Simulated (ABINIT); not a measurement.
Optical-spectrum calculation, with input and output: MoS₂ (part 1 of 2)

The run: optical-spectrum calculation of MoS₂ (P-3m1, 3 atoms in the cell). Method and program: Kohn-Sham DFT of a periodic cell, PBEsol, PseudoDojo NC SR PBEsol v0.4 stringent, no spin polarisation (ABINIT 10.8.3).

The structure derives from a Materials Project entry.

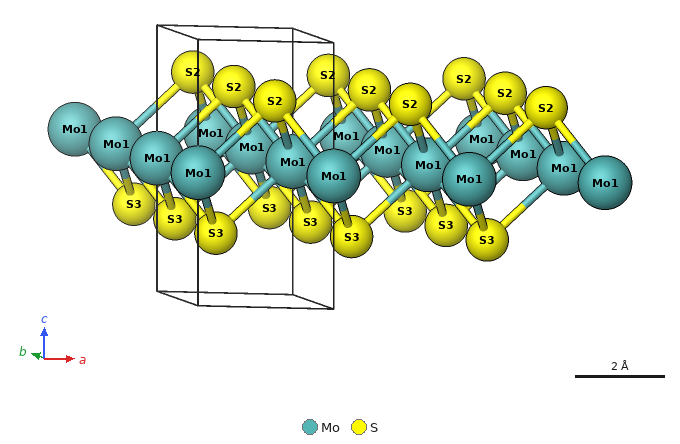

The structure (ball-and-stick view of the cell of the calculation, repeated 3 × 3 × 1, seen slightly off an axis; atoms are numbered from 1 in the order of the input). An atom can appear more than once, as a periodic image.

Input:
```
# Datasets
ndtset 3

# Pseudopotentials
pp_dirpath "./"
pseudos "Mo.upf, S.upf"

# Structure
acell 3*1.0
rprim
     5.9650370140     0.0000000000     0.0000000000
    -2.9825184975     5.1658735744     0.0000000000
     0.0000000000     0.0000000000    11.4815518220
ntypat 2
znucl 42 16
natom 3
typat 1 2 2
chkprim 0
chksymtnons 0
tolsym 1.0e-6
xred
            0.0            0.0            1/2
            2/3            1/3   0.7594096600
            1/3            2/3   0.2405903400

# Plane-wave basis
ecut 1088.455450 eV
ecutsm 0.5

# k points
ngkpt 10 10 4
nshiftk 1
shiftk 0.0 0.0 0.5
istwfk *1

# Exchange and correlation
ixc -116133

# Bands and occupations
occopt 3
tsmear 0.00183747

# SCF cycle
nstep 80

# Output
iomode 3
prteig 0
prtebands 0

# Dataset 1: ground state
nband1 17
tolvrs1 1.0e-12
prtden1 1
prtwf1 0
kptopt1 1

# Dataset 2: empty bands at fixed density
iscf2 -3
getden2 1
nband2 25
nbdbuf2 4
tolwfr2 1.0e-12
nstep2 120
prtden2 0
kptopt2 1

# Dataset 3: wave functions and velocity matrix elements in the full zone
optdriver3 8
wfk_task3 "wfk_optics_fullbz"
getwfk3 2
nband3 21
kptopt3 1
prtevk3 1
inclvkb3 2
```

File optic.abi:
```
&FILES
 ddkfile_1 = 'runo_DS3_1_EVK.nc',
 ddkfile_2 = 'runo_DS3_2_EVK.nc',
 ddkfile_3 = 'runo_DS3_3_EVK.nc',
 wfkfile = 'runo_DS3_WFK.nc'
/
&PARAMETERS
 broadening = 0.003675,
 domega = 0.002,
 maxomega = 0.8,
 scissor = 0.000000,
 tolerance = 0.002
/
&COMPUTATIONS
 num_lin_comp = 2,
 lin_comp = 11,33,
 num_nonlin_comp = 0
/
```

Hardware: 1 thread of Arm Neoverse V2, 24 GiB of memory available, shared host.

Launched with:
```bash
abinit run.abi > log 2>&1
optic optic.abi > optic.log 2>&1
```

What the program printed:
```
.Version 10.8.3 of ABINIT
 DATASET    1 : space group P-3 m 1 (#164); Bravais hP (primitive hexag.)
================================================================================
 Values of the parameters that define the memory need for DATASET  1.
     intxc =       0    ionmov =       0      iscf =       7    lmnmax =       6
     lnmax =       6     mgfft =      72  mpssoang =       3    mqgrid =    3269
     natom =       3  nloc_mem =       1    nspden =       1   nspinor =       1
    nsppol =       1      nsym =      12    n1xccc =    2501    ntypat =       2
    occopt =       3   xclevel =       2
       mpw =        4335          nfft =       93312          nkpt =          44
================================================================================
================================================================================

 DATASET    2 : space group P-3 m 1 (#164); Bravais hP (primitive hexag.)
================================================================================
 Values of the parameters that define the memory need for DATASET  2.
     intxc =       0    ionmov =       0      iscf =      -3    lmnmax =       6
     lnmax =       6     mgfft =      72  mpssoang =       3    mqgrid =    3269
     natom =       3  nloc_mem =       1    nspden =       1   nspinor =       1
    nsppol =       1      nsym =      12    n1xccc =    2501    ntypat =       2
    occopt =       3   xclevel =       2
       mpw =        4335          nfft =       93312          nkpt =          44
================================================================================
================================================================================

 DATASET    3 : space group P-3 m 1 (#164); Bravais hP (primitive hexag.)
================================================================================
 Values of the parameters that define the memory need for DATASET  3.
     intxc =       0    ionmov =       0      iscf =       7    lmnmax =       6
     lnmax =       6     mgfft =      72  mpssoang =       3    mqgrid =    3269
     natom =       3  nloc_mem =       1    nspden =       1   nspinor =       1
    nsppol =       1      nsym =      12    n1xccc =    2501    ntypat =       2
    occopt =       3   xclevel =       2
       mpw =        4335          nfft =       93312          nkpt =          44
================================================================================
================================================================================

--------------------------------------------------------------------------------
------------- Echo of variables that govern the present computation ------------
--------------------------------------------------------------------------------
 -outvars: echo values of preprocessed input variables --------
            acell      1.0000000000E+00  1.0000000000E+00  1.0000000000E+00 Bohr
              amu      9.59400000E+01  3.20660000E+01
          chkprim           0
      chksymtnons           0
             ecut      4.00000000E+01 Hartree
           ecutsm      5.00000000E-01 Hartree
           getden1          0
           getden2          1
           getden3          0
           getwfk1          0
           getwfk2          0
           getwfk3          2
             iscf1          7
             iscf2         -3
             iscf3          7
              ixc     -116133
           jdtset        1    2    3
         kptrlatt       10    0    0      0   10    0      0    0    4
          kptrlen      4.59262073E+01
            natom           3
            nband1         17
            nband2         25
            nband3         21
           nbdbuf1          0
           nbdbuf2          4
           nbdbuf3          0
           ndtset           3
            ngfft          36      36      72
             nkpt          44
            nstep1         80
            nstep2        120
            nstep3         80
             nsym          12
           ntypat           2
           occopt           3
        optdriver1          0
        optdriver2          0
        optdriver3          8
           prtden1          1
           prtden2          0
           prtden3          1
        prtebands           0
           prteig           0
           prtevk1          0
           prtevk2          0
           prtevk3          1
            prtwf1          0
            prtwf2          1
            prtwf3          1
            rprim      5.9650370140E+00  0.0000000000E+00  0.0000000000E+00
                      -2.9825184975E+00  5.1658735744E+00  0.0000000000E+00
                       0.0000000000E+00  0.0000000000E+00  1.1481551822E+01
           shiftk      0.00000000E+00  0.00000000E+00  5.00000000E-01
          spgroup         164
           tolsym      1.00000000E-06
           tolvrs1     1.00000000E-12
           tolvrs2     0.00000000E+00
           tolvrs3     0.00000000E+00
           tolwfr1     0.00000000E+00
           tolwfr2     1.00000000E-12
           tolwfr3     0.00000000E+00
           tsmear      1.83747000E-03 Hartree
            typat      1  2  2
         wfk_task1          0
         wfk_task2          0
         wfk_task3          7
           xangst      0.0000000000E+00  0.0000000000E+00  3.0378877829E+00
                       1.5782808256E+00  9.1122085604E-01  4.6140026567E+00
                       3.3514554363E-09  1.8224417121E+00  1.4617729092E+00
            xcart      0.0000000000E+00  0.0000000000E+00  5.7407759110E+00
                       2.9825185102E+00  1.7219578581E+00  8.7192013654E+00
                       6.3333328978E-09  3.4439157163E+00  2.7623504566E+00
             xred      0.0000000000E+00  0.0000000000E+00  5.0000000000E-01
                       6.6666666667E-01  3.3333333333E-01  7.5940966000E-01
                       3.3333333333E-01  6.6666666667E-01  2.4059034000E-01
            znucl       42.00000   16.00000

================================================================================

 chkinp: Checking input parameters for consistency, jdtset=   1.

 chkinp: Checking input parameters for consistency, jdtset=   2.

 chkinp: Checking input parameters for consistency, jdtset=   3.

================================================================================
== DATASET  1 ==================================================================

--- !DatasetInfo
iteration_state: {dtset: 1, }
dimensions: {natom: 3, nkpt: 44, mband: 17, nsppol: 1, nspinor: 1, nspden: 1, mpw: 4335, }
cutoff_energies: {ecut:  40.0, pawecutdg:  -1.0, }
electrons: {nelect:   2.60000000E+01, charge:   0.00000000E+00, occopt:   3.00000000E+00, tsmear:   1.83747000E-03, }
meta: {optdriver: 0, ionmov: 0, optcell: 0, iscf: 7, paral_kgb: 0, }
...

 Real(R)+Recip(G) space primitive vectors, cartesian coordinates (Bohr,Bohr^-1):
 R(1)=  5.9650370  0.0000000  0.0000000  G(1)=  0.1676436  0.0967891  0.0000000
 R(2)= -2.9825185  5.1658736  0.0000000  G(2)=  0.0000000  0.1935781  0.0000000
 R(3)=  0.0000000  0.0000000 11.4815518  G(3)=  0.0000000  0.0000000  0.0870962
 Unit cell volume ucvol=  3.5379974E+02 bohr^3
 Angles (23,13,12)=  9.00000000E+01  9.00000000E+01  1.20000000E+02 degrees

 getcut: wavevector=  0.0000  0.0000  0.0000  ngfft=  36  36  72
         ecut(hartree)=     40.000   => boxcut(ratio)=   2.11980

--- Pseudopotential description ------------------------------------------------
- pspini: atom type   1  psp file is ./Mo.upf
  42.00000  14.00000  180301                  znucl, zion, pspdat
12 -116133 2 -1 1640                          pspcod,pspxc,lmax,lloc,mmax
     nproj     2     2     2

- pspini: atom type   2  psp file is ./S.upf
  16.00000   6.00000  180301                  znucl, zion, pspdat
12 -116133 2 -1 1146                          pspcod,pspxc,lmax,lloc,mmax
     nproj     2     2     2

   8.68054243E+02                                ecore*ucvol(ha*bohr**3)
--------------------------------------------------------------------------------

================================================================================

--- !BeginCycle
iteration_state: {dtset: 1, }
solver: {iscf: 7, nstep: 80, nline: 4, wfoptalg: 0, }
tolerances: {tolvrs: 1.00E-12, }
...

     iter   Etot(hartree)      deltaE(h)  residm     vres2
 ETOT  1  -92.092369031328    -9.209E+01 9.659E-02 2.160E+03
 ETOT  2  -90.749369074642     1.343E+00 6.814E-02 2.151E+04
 ETOT  3  -92.384968004806    -1.636E+00 1.095E-02 1.152E+01
 ETOT  4  -92.386166811862    -1.199E-03 2.033E-03 1.874E+00
 ETOT  5  -92.386318648679    -1.518E-04 4.816E-04 1.475E+00
 ETOT  6  -92.386440211059    -1.216E-04 3.815E-04 1.668E-01
 ETOT  7  -92.386447470410    -7.259E-06 2.068E-04 6.147E-03
 ETOT  8  -92.386447789753    -3.193E-07 1.175E-04 8.572E-06
 ETOT  9  -92.386447790236    -4.830E-10 2.250E-04 1.331E-06
 ETOT 10  -92.386447790452    -2.161E-10 1.220E-04 1.174E-07
 ETOT 11  -92.386447790463    -1.029E-11 2.247E-04 9.870E-10
 ETOT 12  -92.386447790462     4.405E-13 1.159E-04 6.535E-12
 ETOT 13  -92.386447790465    -2.288E-12 2.059E-04 3.397E-13

 At SCF step   13       vres2   =  3.40E-13 < tolvrs=  1.00E-12 =>converged.

 Cartesian components of stress tensor (hartree/bohr^3)
  sigma(1 1)=  1.35895689E-05  sigma(3 2)=  0.00000000E+00
  sigma(2 2)=  1.35896072E-05  sigma(3 1)=  0.00000000E+00
  sigma(3 3)= -1.31817496E-05  sigma(2 1)= -1.27779731E-11
```
